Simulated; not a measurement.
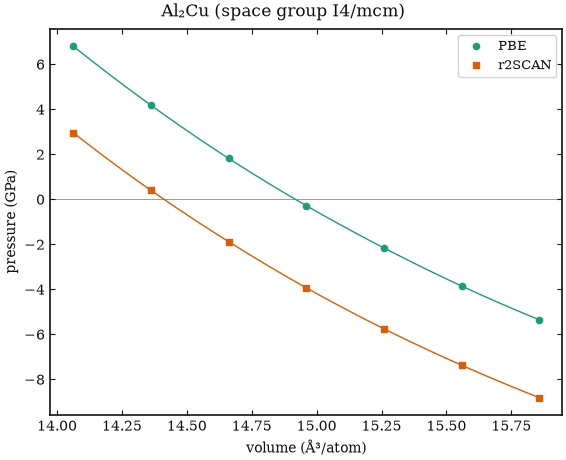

Computed with an electronic-structure code: plane-wave DFT, no spin polarisation; energies at scaled volumes of the given cell, shape and fractions fixed, counted from the fit's minimum, third-order Birch-Murnaghan fit. All runs: no spin polarisation.

k mesh 7×7×7; occupations Fermi–Dirac; smearing width 0.05 eV; potentials built-in PAW.

Pressure against volume, with one curve for each functional, for Al₂Cu (space group I4/mcm).

Settings that differ: PBE: density cutoff 1680 eV, wave cutoff 420 eV; r2SCAN: density cutoff 2000 eV, wave cutoff 500 eV.

The fitted equilibrium volumes, smallest first, are r2SCAN 14.411, PBE 14.918 Å³/atom. The fitted bulk moduli, smallest first, are PBE 100.7, r2SCAN 114.4 GPa. For PBE, the pressure falls from 6.80 GPa at volume 14.06 Å³/atom to −5.35 GPa at 15.86 Å³/atom, and changes sign near 14.92 Å³/atom. For r2SCAN, the pressure falls from 2.96 GPa at volume 14.06 Å³/atom to −8.81 GPa at 15.86 Å³/atom, and changes sign near 14.41 Å³/atom.

Keep in mind: the atomic fractions, and in a volume scan the shape, are frozen while scaling, which makes layered, chain and framework solids too stiff.

Wall time of the runs with 6 atoms in the input: PBE single point (7 runs), 3.6 to 6.1 s each; r2SCAN single point (7 runs), 8.4 to 12 s each; PBE equation of state, 32 s; r2SCAN equation of state, 70 s. They ran on one thread of Intel Xeon at 2.3 GHz. Each time covers all that its run computed. The hosts were shared, so the times are rough. The program was a development build.
